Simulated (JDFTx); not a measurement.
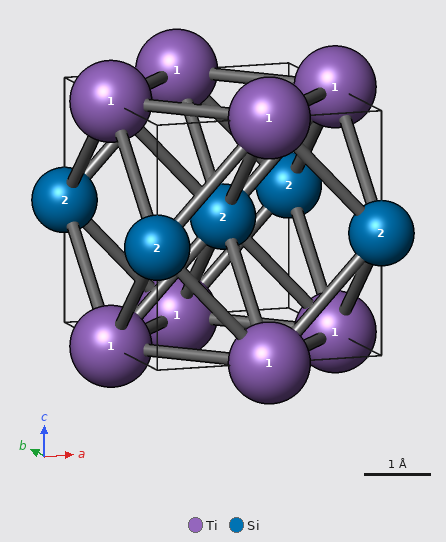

Fig. 1: The starting structure (ball-and-stick view of the cell 2 times as large as that of the calculation, set on its symmetry axes, seen slightly off an axis; atoms are numbered from 1 in the order of the input). An atom can appear more than once, as a periodic image.

Geometry relaxation, with input and output: TiSi (part 1 of 2)

System: TiSi (Cmmm, 2 atoms in the cell).
Method: Kohn-Sham DFT of a periodic cell, r2SCAN, SG15-PBE-1.2, no spin polarisation (JDFTx 1.7.0 (patched build)).

The structure derives from a Materials Project entry.

## Output
```
*************** JDFTx 1.7.0 (patched build) ***************

Input parsed successfully to the following command list (including defaults):
[... the input with its defaults ...]

---------- Setting up symmetries ----------

Found 8 point-group symmetries of the bravais lattice
Found 8 space-group symmetries with basis
Applied RMS atom displacement 2.82161e-16 bohrs to make symmetries exact.

---------- Initializing the Grid ----------
R =
[      3.43208      3.43208            0  ]
[     -4.00173      4.00173            0  ]
[            0            0      7.18839  ]
unit cell volume = 197.454
G =
[   0.915361  -0.785059          0  ]
[   0.915361   0.785059         -0  ]
[         -0          0   0.874074  ]
Minimum fftbox size, Smin = [  44  44  60  ]
Chosen fftbox size, S = [  48  48  60  ]

---------- Initializing tighter grid for wavefunction operations ----------
R =
[      3.43208      3.43208            0  ]
[     -4.00173      4.00173            0  ]
[            0            0      7.18839  ]
unit cell volume = 197.454
G =
[   0.915361  -0.785059          0  ]
[   0.915361   0.785059         -0  ]
[         -0          0   0.874074  ]
Minimum fftbox size, Smin = [  32  32  44  ]
Chosen fftbox size, S = [  32  32  48  ]

---------- Exchange Correlation functional ----------
Initialized LibXC exchange functional 'Re-regularized SCAN exchange by Furness et al'
Initialized LibXC correlation functional 'Re-regularized SCAN correlation by Furness et al'

---------- Setting up pseudopotentials ----------
Width of ionic core gaussian charges (only for fluid interactions / plotting) set to 0

Reading pseudopotential file 'pseudo/Ti.upf':
  'Ti' pseudopotential, 'PBE' functional
  Generated using ONCVPSP code by D. R. Hamann
  12 valence electrons, 0 orbitals, 6 projectors, 602 radial grid points, with lMax = 2
  Core radius for overlap checks: 2.07 bohrs.

Reading pseudopotential file 'pseudo/Si.upf':
  'Si' pseudopotential, 'PBE' functional
  Generated using ONCVPSP code by D. R. Hamann
  4 valence electrons, 0 orbitals, 4 projectors, 602 radial grid points, with lMax = 1
  Core radius for overlap checks: 2.98 bohrs.

Initialized 2 species with 2 total atoms.

Folded 1 k-points by 3x3x2 to 18 k-points.

---------- Setting up k-points, bands, fillings ----------
Reduced to 8 k-points under symmetry.
Computing the number of bands and number of electrons
Calculating initial fillings.
nElectrons:  16.000000   nBands: 14   nStates: 8

----- Setting up reduced wavefunction bases (one per k-point) -----
average nbasis = 2388.833 , ideal nbasis = 2385.892

---------- Setting up ewald sum ----------
Optimum gaussian width for ewald sums = 2.069636 bohr.
Real space sum over 1089 unit cells with max indices [  5  5  4  ]
Reciprocal space sum over 1815 terms with max indices [  5  5  7  ]

---------- Allocating electronic variables ----------
Initializing wave functions:  (No orbitals for LCAO)  bandwidth-limited random numbers

--------- Lattice Minimization ---------

Setting the auxilliary hamiltonian equal to the subspace hamiltonian.

-------- Electronic minimization -----------
Will mix electronic and kinetic density at each iteration.
	FillingsUpdate:  mu: +1.080096351  nElectrons: 16.000000
	FillingsUpdate:  mu: -0.775771110  nElectrons: 16.000000
SCF: Cycle:  0   F: -52.853766287460111   dF: -1.525e+01   |Residual|: 8.314e+00   |deigs|: 1.954e+00
	FillingsUpdate:  mu: -0.526736062  nElectrons: 16.000000
SCF: Cycle:  1   F: -49.986828036261954   dF: +2.867e+00   |Residual|: 1.116e+01   |deigs|: 7.014e-01
	FillingsUpdate:  mu: -2.183218362  nElectrons: 16.000000
SCF: Cycle:  2   F: -41.617036814601924   dF: +8.370e+00   |Residual|: 2.468e+01   |deigs|: 1.486e+00
	FillingsUpdate:  mu: -49.837256333  nElectrons: 16.000000
SCF: Cycle:  3   F: +152.740584387660306   dF: +1.944e+02   |Residual|: 5.416e+01   |deigs|: 2.209e+02
	FillingsUpdate:  mu: -0.155296213  nElectrons: 16.000000
SCF: Cycle:  4   F: +130.009998390873704   dF: -2.273e+01   |Residual|: 5.762e+01   |deigs|: 1.438e+02
	FillingsUpdate:  mu: -14.330181456  nElectrons: 16.000000
SCF: Cycle:  5   F: +283.350642102982476   dF: +1.533e+02   |Residual|: 1.121e+02   |deigs|: 3.986e+04
	FillingsUpdate:  mu: +1.352359283  nElectrons: 16.000000
SCF: Cycle:  6   F: -28.733969582660745   dF: -3.121e+02   |Residual|: 1.388e+01   |deigs|: 3.994e+04
	FillingsUpdate:  mu: +0.635884388  nElectrons: 16.000000
SCF: Cycle:  7   F: -59.746704344375736   dF: -3.101e+01   |Residual|: 4.601e+00   |deigs|: 1.048e+00
	FillingsUpdate:  mu: +0.605374507  nElectrons: 16.000000
SCF: Cycle:  8   F: -60.946150766517896   dF: -1.199e+00   |Residual|: 3.415e+00   |deigs|: 6.765e-02
	FillingsUpdate:  mu: +0.600984007  nElectrons: 16.000000
SCF: Cycle:  9   F: -61.050504973558311   dF: -1.044e-01   |Residual|: 3.309e+00   |deigs|: 1.303e-02
	FillingsUpdate:  mu: +0.537345531  nElectrons: 16.000000
SCF: Cycle: 10   F: -61.575235738564110   dF: -5.247e-01   |Residual|: 1.434e+00   |deigs|: 1.272e-01
	FillingsUpdate:  mu: +0.525560783  nElectrons: 16.000000
SCF: Cycle: 11   F: -61.656710129517997   dF: -8.147e-02   |Residual|: 7.769e-01   |deigs|: 2.627e-02
	FillingsUpdate:  mu: +0.523724844  nElectrons: 16.000000
SCF: Cycle: 12   F: -61.665403460332548   dF: -8.693e-03   |Residual|: 6.330e-01   |deigs|: 6.424e-03
	FillingsUpdate:  mu: +0.505061829  nElectrons: 16.000000
SCF: Cycle: 13   F: -61.686906097768258   dF: -2.150e-02   |Residual|: 3.122e-01   |deigs|: 3.115e-02
	FillingsUpdate:  mu: +0.503805189  nElectrons: 16.000000
SCF: Cycle: 14   F: -61.685592557733116   dF: +1.314e-03   |Residual|: 2.739e-01   |deigs|: 3.352e-03
	FillingsUpdate:  mu: +0.504843214  nElectrons: 16.000000
SCF: Cycle: 15   F: -61.687558664221513   dF: -1.966e-03   |Residual|: 2.998e-01   |deigs|: 4.068e-03
	FillingsUpdate:  mu: +0.509325780  nElectrons: 16.000000
SCF: Cycle: 16   F: -61.684371523067007   dF: +3.187e-03   |Residual|: 3.893e-01   |deigs|: 9.266e-03
	FillingsUpdate:  mu: +0.513677820  nElectrons: 16.000000
SCF: Cycle: 17   F: -61.685972155881132   dF: -1.601e-03   |Residual|: 1.861e-01   |deigs|: 6.359e-03
	FillingsUpdate:  mu: +0.504090871  nElectrons: 16.000000
SCF: Cycle: 18   F: -61.689468679445000   dF: -3.497e-03   |Residual|: 5.628e-02   |deigs|: 1.093e-02
	FillingsUpdate:  mu: +0.499976601  nElectrons: 16.000000
SCF: Cycle: 19   F: -61.689761070239520   dF: -2.924e-04   |Residual|: 2.023e-02   |deigs|: 5.418e-03
	FillingsUpdate:  mu: +0.501526150  nElectrons: 16.000000
SCF: Cycle: 20   F: -61.689798173088420   dF: -3.710e-05   |Residual|: 3.248e-03   |deigs|: 1.949e-03
	FillingsUpdate:  mu: +0.501369411  nElectrons: 16.000000
SCF: Cycle: 21   F: -61.689800486793736   dF: -2.314e-06   |Residual|: 1.338e-03   |deigs|: 2.498e-04
	FillingsUpdate:  mu: +0.501339563  nElectrons: 16.000000
SCF: Cycle: 22   F: -61.689800765550274   dF: -2.788e-07   |Residual|: 5.442e-04   |deigs|: 9.204e-05
	FillingsUpdate:  mu: +0.501327787  nElectrons: 16.000000
SCF: Cycle: 23   F: -61.689800804719461   dF: -3.917e-08   |Residual|: 2.686e-04   |deigs|: 5.619e-05
	FillingsUpdate:  mu: +0.501338751  nElectrons: 16.000000
SCF: Cycle: 24   F: -61.689800817406528   dF: -1.269e-08   |Residual|: 6.666e-05   |deigs|: 4.597e-05
	FillingsUpdate:  mu: +0.501336817  nElectrons: 16.000000
SCF: Cycle: 25   F: -61.689800820401800   dF: -2.995e-09   |Residual|: 3.249e-05   |deigs|: 4.690e-05
	FillingsUpdate:  mu: +0.501338757  nElectrons: 16.000000
SCF: Cycle: 26   F: -61.689800821391046   dF: -9.892e-10   |Residual|: 9.123e-06   |deigs|: 3.097e-04
	FillingsUpdate:  mu: +0.501338586  nElectrons: 16.000000
SCF: Cycle: 27   F: -61.689800821623777   dF: -2.327e-10   |Residual|: 9.106e-06   |deigs|: 2.006e-04
SCF: Converged (|Delta E|<1.000000e-09 for 2 iters).

Setting wave functions to eigenvectors of Hamiltonian
# Lattice vectors:
R =
[      3.43208      3.43208            0  ]
[     -4.00173      4.00173            0  ]
[            0            0      7.18839  ]
unit cell volume = 197.454

# Strain tensor in Cartesian coordinates:
[            0            0            0  ]
[            0            0            0  ]
[            0            0            0  ]

# Stress tensor in Cartesian coordinates [Eh/a0^3]:
[ -2.55064e-05            0            0  ]
[            0  0.000568488            0  ]
[            0            0 -0.000115675  ]

# Ionic positions in cartesian coordinates:
ion Ti   3.432079013600000   0.000000000000000   0.000000000000000 1
ion Si   0.000000000000000   0.000000000000000   3.594196728100001 1

# Forces in Cartesian coordinates:
force Ti   0.000000000000000   0.000000000000000   0.000000000000000 1
force Si   0.000000000000000   0.000000000000000   0.000000000000000 1

# Energy components:
   Eewald =      -45.0376708455829231
       EH =       14.3637379701974908
     Eloc =      -41.4457765076798239
      Enl =       -4.6321285795013543
      Exc =       -8.4472552945795449
       KE =       23.5095975542018749
-------------------------------------
     Etot =      -61.6894957029442850
       TS =        0.0003051186794890
-------------------------------------
        F =      -61.6898008216237770

LatticeMinimize: Iter:   0  F: -61.689800821623777  |grad|_K:  1.969e-02

-------- Electronic minimization -----------
Will mix electronic and kinetic density at each iteration.
	FillingsUpdate:  mu: +0.501338586  nElectrons: 16.000000
	FillingsUpdate:  mu: +0.504162523  nElectrons: 16.000000
SCF: Cycle:  0   F: -61.690141603049753   dF: -2.878e-04   |Residual|: 3.476e-02   |deigs|: 2.157e-04
	FillingsUpdate:  mu: +0.502784499  nElectrons: 16.000000
SCF: Cycle:  1   F: -61.690174149196508   dF: -3.255e-05   |Residual|: 1.241e-02   |deigs|: 1.491e-03
	FillingsUpdate:  mu: +0.502484695  nElectrons: 16.000000
SCF: Cycle:  2   F: -61.690178404844225   dF: -4.256e-06   |Residual|: 2.148e-03   |deigs|: 2.888e-04
	FillingsUpdate:  mu: +0.502483687  nElectrons: 16.000000
SCF: Cycle:  3   F: -61.690178832579882   dF: -4.277e-07   |Residual|: 8.741e-04   |deigs|: 6.742e-05
	FillingsUpdate:  mu: +0.502489715  nElectrons: 16.000000
SCF: Cycle:  4   F: -61.690178909798171   dF: -7.722e-08   |Residual|: 1.821e-04   |deigs|: 4.089e-05
	FillingsUpdate:  mu: +0.502490045  nElectrons: 16.000000
SCF: Cycle:  5   F: -61.690178931074222   dF: -2.128e-08   |Residual|: 1.404e-04   |deigs|: 4.882e-05
	FillingsUpdate:  mu: +0.502500784  nElectrons: 16.000000
SCF: Cycle:  6   F: -61.690178938828545   dF: -7.754e-09   |Residual|: 8.363e-05   |deigs|: 1.417e-04
	FillingsUpdate:  mu: +0.502496210  nElectrons: 16.000000
SCF: Cycle:  7   F: -61.690178940708961   dF: -1.880e-09   |Residual|: 4.040e-05   |deigs|: 7.197e-05
	FillingsUpdate:  mu: +0.502497927  nElectrons: 16.000000
SCF: Cycle:  8   F: -61.690178941126774   dF: -4.178e-10   |Residual|: 1.064e-05   |deigs|: 2.435e-05
	FillingsUpdate:  mu: +0.502498075  nElectrons: 16.000000
SCF: Cycle:  9   F: -61.690178941330068   dF: -2.033e-10   |Residual|: 1.098e-05   |deigs|: 2.696e-05
SCF: Converged (|Delta E|<1.000000e-09 for 2 iters).

Setting wave functions to eigenvectors of Hamiltonian
LatticeMinimize: 	Wolfe criterion not satisfied: alpha: 1  (E-E0)/|gdotd0|: -0.975228  gdotd/gdotd0: 0.947258 (taking cubic step)

-------- Electronic minimization -----------
Will mix electronic and kinetic density at each iteration.
	FillingsUpdate:  mu: +0.502498075  nElectrons: 16.000000
	FillingsUpdate:  mu: +0.508115610  nElectrons: 16.000000
SCF: Cycle:  0   F: -61.690727523845759   dF: -1.158e-03   |Residual|: 6.951e-02   |deigs|: 1.320e-04
	FillingsUpdate:  mu: +0.505383927  nElectrons: 16.000000
SCF: Cycle:  1   F: -61.690857706290927   dF: -1.302e-04   |Residual|: 2.434e-02   |deigs|: 2.937e-03
	FillingsUpdate:  mu: +0.504830537  nElectrons: 16.000000
SCF: Cycle:  2   F: -61.690872175933613   dF: -1.447e-05   |Residual|: 4.853e-03   |deigs|: 5.196e-04
	FillingsUpdate:  mu: +0.504797136  nElectrons: 16.000000
SCF: Cycle:  3   F: -61.690873554706180   dF: -1.379e-06   |Residual|: 1.857e-03   |deigs|: 1.016e-04
	FillingsUpdate:  mu: +0.504770568  nElectrons: 16.000000
SCF: Cycle:  4   F: -61.690873710091907   dF: -1.554e-07   |Residual|: 4.465e-04   |deigs|: 1.729e-05
	FillingsUpdate:  mu: +0.504794702  nElectrons: 16.000000
SCF: Cycle:  5   F: -61.690873779030206   dF: -6.894e-08   |Residual|: 2.264e-04   |deigs|: 3.113e-05
	FillingsUpdate:  mu: +0.504806601  nElectrons: 16.000000
SCF: Cycle:  6   F: -61.690873791672260   dF: -1.264e-08   |Residual|: 1.025e-04   |deigs|: 1.320e-05
	FillingsUpdate:  mu: +0.504801618  nElectrons: 16.000000
SCF: Cycle:  7   F: -61.690873796851612   dF: -5.179e-09   |Residual|: 5.335e-05   |deigs|: 8.278e-06
	FillingsUpdate:  mu: +0.504803851  nElectrons: 16.000000
SCF: Cycle:  8   F: -61.690873797847622   dF: -9.960e-10   |Residual|: 1.521e-05   |deigs|: 3.131e-06
	FillingsUpdate:  mu: +0.504803982  nElectrons: 16.000000
SCF: Cycle:  9   F: -61.690873798351255   dF: -5.036e-10   |Residual|: 1.578e-05   |deigs|: 2.588e-06
SCF: Converged (|Delta E|<1.000000e-09 for 2 iters).

Setting wave functions to eigenvectors of Hamiltonian
# Lattice vectors:
R =
[      3.43361      3.43361            0  ]
[     -3.96208      3.96208            0  ]
[            0            0      7.20293  ]
unit cell volume = 195.98

# Strain tensor in Cartesian coordinates:
[  0.000445624            0            0  ]
[            0  -0.00990921            0  ]
[            0            0   0.00202167  ]

# Stress tensor in Cartesian coordinates [Eh/a0^3]:
[ -2.25537e-05            0            0  ]
[            0  0.000480478            0  ]
[            0            0 -9.71524e-05  ]

# Ionic positions in cartesian coordinates:
ion Ti   3.433608430001865   0.000000000000000   0.000000000000000 1
ion Si   0.000000000000000   0.000000000000000   3.601463002675178 1

# Forces in Cartesian coordinates:
force Ti   0.000000000000000   0.000000000000000   0.000000000000000 1
force Si   0.000000000000000   0.000000000000000   0.000000000000000 1

# Energy components:
   Eewald =      -45.1254566506683616
       EH =       14.3452228083339062
     Eloc =      -41.3470902225140620
      Enl =       -4.6318695743595262
      Exc =       -8.4527332516754186
       KE =       23.5213502683017630
-------------------------------------
     Etot =      -61.6905766225817018
       TS =        0.0002971757695516
-------------------------------------
        F =      -61.6908737983512552

LatticeMinimize: Iter:   1  F: -61.690873798351255  |grad|_K:  1.652e-02  alpha:  3.000e+00  linmin: -1.000e+00

-------- Electronic minimization -----------
Will mix electronic and kinetic density at each iteration.
	FillingsUpdate:  mu: +0.504803982  nElectrons: 16.000000
	FillingsUpdate:  mu: +0.545956064  nElectrons: 16.000000
SCF: Cycle:  0   F: -61.685919130920830   dF: -7.178e-02   |Residual|: 5.381e-01   |deigs|: 7.273e-03
	FillingsUpdate:  mu: +0.527400109  nElectrons: 16.000000
SCF: Cycle:  1   F: -61.692352287818736   dF: -6.433e-03   |Residual|: 1.994e-01   |deigs|: 2.102e-02
	FillingsUpdate:  mu: +0.523160212  nElectrons: 16.000000
[... 9 further cycles ...]
SCF: Cycle: 11   F: -61.693280988212642   dF: -3.488e-10   |Residual|: 1.174e-05   |deigs|: 1.571e-06
	FillingsUpdate:  mu: +0.522932328  nElectrons: 16.000000
SCF: Cycle: 12   F: -61.693280988354552   dF: -1.419e-10   |Residual|: 1.755e-06   |deigs|: 5.163e-07
SCF: Converged (|Delta E|<1.000000e-09 for 2 iters).

Setting wave functions to eigenvectors of Hamiltonian
# Lattice vectors:
R =
[      3.44176      3.44176            0  ]
[     -3.76327      3.76327            0  ]
[            0            0      7.27592  ]
unit cell volume = 188.479

# Strain tensor in Cartesian coordinates:
[   0.00282151            0            0  ]
[            0   -0.0595895            0  ]
[            0            0     0.012176  ]

# Stress tensor in Cartesian coordinates [Eh/a0^3]:
[ -3.49057e-05            0            0  ]
[            0 -2.87654e-05            0  ]
[            0            0 -1.41987e-05  ]

# Ionic positions in cartesian coordinates:
ion Ti   3.441762649052824   0.000000000000000   0.000000000000000 1
ion Si   0.000000000000000   0.000000000000000   3.637959709191036 1

# Forces in Cartesian coordinates:
force Ti   0.000000000000000   0.000000000000000   0.000000000000000 1
force Si   0.000000000000000   0.000000000000000   0.000000000000000 1

# Energy components:
   Eewald =      -45.5733821614881762
       EH =       14.2676612319457252
     Eloc =      -40.8677211969678993
      Enl =       -4.6330018806975941
      Exc =       -8.4831618888389944
       KE =       23.5966565743060919
-------------------------------------
     Etot =      -61.6929493217408407
       TS =        0.0003316666137136
-------------------------------------
        F =      -61.6932809883545517

LatticeMinimize: Iter:   2  F: -61.693280988354552  |grad|_K:  1.534e-03  alpha:  1.000e+00  linmin:  5.008e-01
```

Launch command: `jdftx -c 1 -i TiSi.in -o TiSi.out`.
